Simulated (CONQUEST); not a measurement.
**Geometry relaxation, with input and output: TiS₂ (part 2 of 2)**

TiS₂ (6 atoms in the cell); Kohn-Sham DFT of a periodic cell, OLYP, PseudoDojo NC PBE, no spin polarisation (CONQUEST 1.3); 5×3×3 k-mesh, fermi-dirac of 0.1 eV. The structure derives from an entry of the Crystallography Open Database. It belongs to a series of runs on one base structure; here: volume scaled by 0.92.

Geometry of the input (Å; fractional positions):
```
3.3185  0.0000  0.0000
0.0000  5.5389  0.0000
0.0000  0.0000  5.7478
Ti 0.0000  0.0000  0.0000
Ti 0.5000  0.0000  0.5000
S  0.0000  0.7500  0.3333
S  0.5000  0.7500  0.8333
S  0.0000  0.2500  0.6667
S  0.5000  0.2500  0.1667
```

Output, continued:
```
      force: Forces on atoms (Ha/a0)
      force:  Atom   X              Y              Z
      force:     1   0.0000493831   0.0000126309  -0.0003380497
      force:     2   0.0000480024   0.0000233127  -0.0003669634
      force:     3  -0.0000197663  -0.0000616536  -0.0000176448
      force:     4  -0.0000128828  -0.0000571528  -0.0000115489
      force:     5  -0.0000214007   0.0000743485   0.0001961178
      force:     6  -0.0000149571   0.0000785719   0.0002109404

      force: Maximum force :        0.00036696(Ha/a0) on atom         2 in z direction
      force: Force Residual:        0.00024420 Ha/a0
      force: Total stress:         -7.12215825     0.00089807     0.00147930 GPa
                             0.00089807    -6.74128391    -0.10356117
                             0.00147930    -0.10356117    -6.22134398
      force: Average pressure:      6.69492871 GPa

      Simulation cell dimensions:     6.2710 a0 x    10.4670 a0 x    10.8617 a0

      Atomic coordinates (a0)
         Atom         X         Y         Z  Species
            1    6.2700    0.0002    0.0047        1
            2    3.1349    0.0000    5.4356        1
            3    6.2710    7.7380    3.6174        2
            4    3.1355    7.7380    9.0482        2
            5    6.2709    2.7290    7.2449        2
            6    3.1355    2.7290    1.8140        2
    sqnm: search direction has magnitude          0.00067301

    GeomOpt - Iter:   10 MaxF:   0.00036696 Ha/a0 E:    -163.19184454 Ha dE:    -0.00000464 Ha

    Force Residual:              0.00024420 Ha/a0
    Maximum force:               0.00036696 Ha/a0
    Force tolerance:             0.00050000 Ha/a0
    Energy change:              -0.00000464 Ha

    GeomOpt converged in   10 iterations
    sqnm: maximum force below threshold:      0.00037 Ha/a0

    BIBLIOGRAPHY: Please consider citing the following references in the conquest.bib file

    CONQUEST:         Bowler2002pt, Miyazaki2004, Nakata2020
    Basis:            Bowler2019
    DM:               Bowler:2006xr
    Pseudopotentials: Hamann2013, Bowler2019
    XC references from LibXC:
      C. Lee, W. Yang, and R. G. Parr.,  Phys. Rev. B 37, 785 (1988)

    Warnings written to file Conquest_warnings; please check
```

File coord_next.dat:
```
      6.27100526370000022      0.00000000000000000      0.00000000000000000
      0.00000000000000000     10.46699149340000012      0.00000000000000000
      0.00000000000000000      0.00000000000000000     10.86169973229999997
       6
      0.99984058879264748      0.00001837337963465      0.00043694239884304     1  T  T  T
      0.49990215914626673      0.00000325810947618      0.50043837535901203     1  T  T  T
      0.99999118978460899      0.73927983315741475      0.33303816566493483     2  T  T  T
      0.49999428357605358      0.73928013298067974      0.83304118410988937     2  T  T  T
      0.99999104191335253      0.26072286118754467      0.66700976046785965     2  T  T  T
      0.49999404975763223      0.26072304903219373      0.16701061880032694     2  T  T  T
```

Trajectory as extended XYZ (Å, eV, eV/Å), 11 frames, from step=0 to step=10:
```
6
Lattice="3.3185 0.0000 0.0000 0.0000 5.5389 0.0000 0.0000 0.0000 5.7478" Properties=species:S:1:pos:R:3:forces:R:3 step=0 energy=-4440.56464
Ti    0.0000    0.0000    0.0000    0.0000   0.0000   0.0000
Ti    1.6592    0.0000    2.8739    0.0000   0.0000   0.0000
S     0.0000    4.1542    1.9159    0.0000  -0.8969  -0.0199
S     1.6592    4.1542    4.7898    0.0000  -0.8969  -0.0199
S     0.0000    1.3847    3.8318    0.0000   0.8969   0.0199
S     1.6592    1.3847    0.9580    0.0000   0.8969   0.0199
6
Lattice="3.3185 0.0000 0.0000 0.0000 5.5389 0.0000 0.0000 0.0000 5.7478" Properties=species:S:1:pos:R:3:forces:R:3 step=1 energy=-4440.59625
Ti    0.0000    0.0000    0.0000    0.0000   0.0000   0.0000
Ti    1.6592    0.0000    2.8739    0.0000   0.0000   0.0000
S     0.0000    4.1449    1.9157    0.0000  -0.7682  -0.0159
S     1.6592    4.1449    4.7896    0.0000  -0.7682  -0.0159
S     0.0000    1.3940    3.8320    0.0000   0.7682   0.0159
S     1.6592    1.3940    0.9582    0.0000   0.7682   0.0159
6
Lattice="3.3185 0.0000 0.0000 0.0000 5.5389 0.0000 0.0000 0.0000 5.7478" Properties=species:S:1:pos:R:3:forces:R:3 step=2 energy=-4440.61398
Ti    0.0000    0.0000    0.0000    0.0000   0.0000   0.0000
Ti    1.6592    0.0000    2.8739    0.0000   0.0000   0.0000
S     0.0000    4.1389    1.9156    0.0000  -0.6767  -0.0155
S     1.6592    4.1389    4.7895    0.0000  -0.6767  -0.0155
S     0.0000    1.4000    3.8322    0.0000   0.6767   0.0155
S     1.6592    1.4000    0.9583    0.0000   0.6767   0.0155
6
Lattice="3.3185 0.0000 0.0000 0.0000 5.5389 0.0000 0.0000 0.0000 5.7478" Properties=species:S:1:pos:R:3:forces:R:3 step=3 energy=-4440.62781
Ti    0.0000    0.0000    0.0000    0.0000   0.0000   0.0000
Ti    1.6592    0.0000    2.8739    0.0000   0.0000   0.0000
S     0.0000    4.1336    1.9155    0.0000  -0.5929  -0.0134
S     1.6592    4.1336    4.7894    0.0000  -0.5929  -0.0134
S     0.0000    1.4053    3.8323    0.0000   0.5929   0.0134
S     1.6592    1.4053    0.9584    0.0000   0.5929   0.0134
6
Lattice="3.3185 0.0000 0.0000 0.0000 5.5389 0.0000 0.0000 0.0000 5.7478" Properties=species:S:1:pos:R:3:forces:R:3 step=4 energy=-4440.63851
Ti    0.0000    0.0000    0.0000    0.0000   0.0000   0.0000
Ti    1.6592    0.0000    2.8739    0.0000   0.0000   0.0000
S     0.0000    4.1290    1.9154    0.0000  -0.5237  -0.0098
S     1.6592    4.1290    4.7892    0.0000  -0.5238  -0.0115
S     0.0000    1.4099    3.8324    0.0000   0.5237   0.0098
S     1.6592    1.4099    0.9585    0.0000   0.5238   0.0115
6
Lattice="3.3185 0.0000 0.0000 0.0000 5.5389 0.0000 0.0000 0.0000 5.7478" Properties=species:S:1:pos:R:3:forces:R:3 step=5 energy=-4440.64688
Ti    0.0000    0.0000    0.0000    0.0000   0.0000   0.0000
Ti    1.6592    0.0000    2.8739    0.0000   0.0000   0.0000
S     0.0000    4.1249    1.9153    0.0000  -0.4606  -0.0108
S     1.6592    4.1249    4.7892    0.0000  -0.4606  -0.0103
S     0.0000    1.4140    3.8325    0.0000   0.4606   0.0108
S     1.6592    1.4140    0.9586    0.0000   0.4606   0.0103
6
Lattice="3.3185 0.0000 0.0000 0.0000 5.5389 0.0000 0.0000 0.0000 5.7478" Properties=species:S:1:pos:R:3:forces:R:3 step=6 energy=-4440.65334
Ti    0.0000    0.0000    0.0000    0.0000   0.0000   0.0000
Ti    1.6592    0.0000    2.8739    0.0000   0.0000   0.0000
S     0.0000    4.1212    1.9152    0.0000  -0.4017  -0.0095
S     1.6592    4.1212    4.7891    0.0000  -0.4017  -0.0092
S     0.0000    1.4177    3.8326    0.0000   0.4017   0.0095
S     1.6592    1.4177    0.9587    0.0000   0.4017   0.0092
6
Lattice="3.3185 0.0000 0.0000 0.0000 5.5389 0.0000 0.0000 0.0000 5.7478" Properties=species:S:1:pos:R:3:forces:R:3 step=7 energy=-4440.65831
Ti    0.0000    0.0000    0.0000   -0.0042   0.0006   0.0220
Ti    1.6592    0.0000    2.8739   -0.0024  -0.0003   0.0222
S     0.0000    4.1181    1.9151    0.0000  -0.3499  -0.0105
S     1.6592    4.1181    4.7890    0.0000  -0.3499  -0.0104
S     0.0000    1.4208    3.8326    0.0000   0.3499   0.0105
S     1.6592    1.4208    0.9588    0.0000   0.3499   0.0104
6
Lattice="3.3185 0.0000 0.0000 0.0000 5.5389 0.0000 0.0000 0.0000 5.7478" Properties=species:S:1:pos:R:3:forces:R:3 step=8 energy=-4440.66213
Ti    3.3184    0.0000    0.0004   -0.0028  -0.0002   0.0129
Ti    1.6592    5.5389    2.8743   -0.0035   0.0013   0.0132
S     0.0000    4.1153    1.9150   -0.0001  -0.3079  -0.0086
S     1.6592    4.1153    4.7889   -0.0001  -0.3078  -0.0084
S     0.0000    1.4236    3.8327   -0.0001   0.3079   0.0100
S     1.6592    1.4236    0.9589   -0.0001   0.3079   0.0098
6
Lattice="3.3185 0.0000 0.0000 0.0000 5.5389 0.0000 0.0000 0.0000 5.7478" Properties=species:S:1:pos:R:3:forces:R:3 step=9 energy=-4440.67619
Ti    3.3179    0.0001    0.0031    0.0030   0.0013  -0.0256
Ti    1.6589    5.5389    2.8770    0.0022   0.0016  -0.0267
S     3.3185    4.0955    1.9143   -0.0012  -0.0133  -0.0010
S     1.6592    4.0955    4.7881   -0.0008  -0.0132  -0.0008
S     3.3185    1.4434    3.8335   -0.0012   0.0138   0.0122
S     1.6592    1.4434    0.9596   -0.0008   0.0140   0.0130
6
Lattice="3.3185 0.0000 0.0000 0.0000 5.5389 0.0000 0.0000 0.0000 5.7478" Properties=species:S:1:pos:R:3:forces:R:3 step=10 energy=-4440.67631
Ti    3.3179    0.0001    0.0025    0.0025   0.0006  -0.0174
Ti    1.6589    0.0000    2.8764    0.0025   0.0012  -0.0189
S     3.3184    4.0948    1.9142   -0.0010  -0.0032  -0.0009
S     1.6592    4.0948    4.7881   -0.0007  -0.0029  -0.0006
S     3.3184    1.4441    3.8338   -0.0011   0.0038   0.0101
S     1.6592    1.4441    0.9599   -0.0008   0.0040   0.0108
```

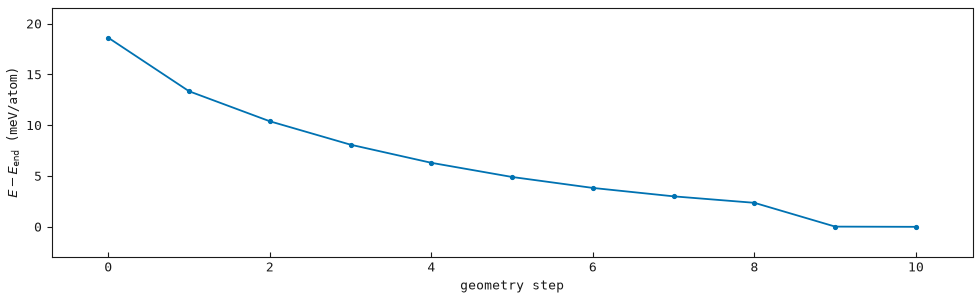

**Figure 1.** Progress of the relaxation, step by step (steps are counted from 0).

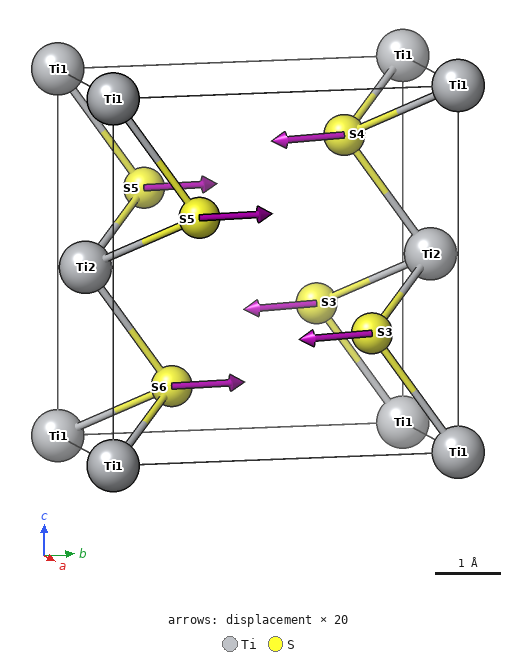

**Figure 2.** The starting structure with the displacements as pink arrows, magnified 20 times (ball-and-stick view of the cell of the calculation, seen slightly off an axis). The largest moves, 0.059 Å, are those of S3, S4, S5 and S6. Largest moves by element: S 0.059 Å, Ti 0.002 Å. The cell doesn't change. Among the contacts that change: Ti1–S3 2.364 → 2.396 Å. The space group stays P-3m1 (No. 164). The energy falls by 18.6 meV per atom in 10 geometry steps. Largest force component: 0.9 eV/Å at the start, 0.019 eV/Å at the end. (Atoms are counted from 1 in the order of the input.)
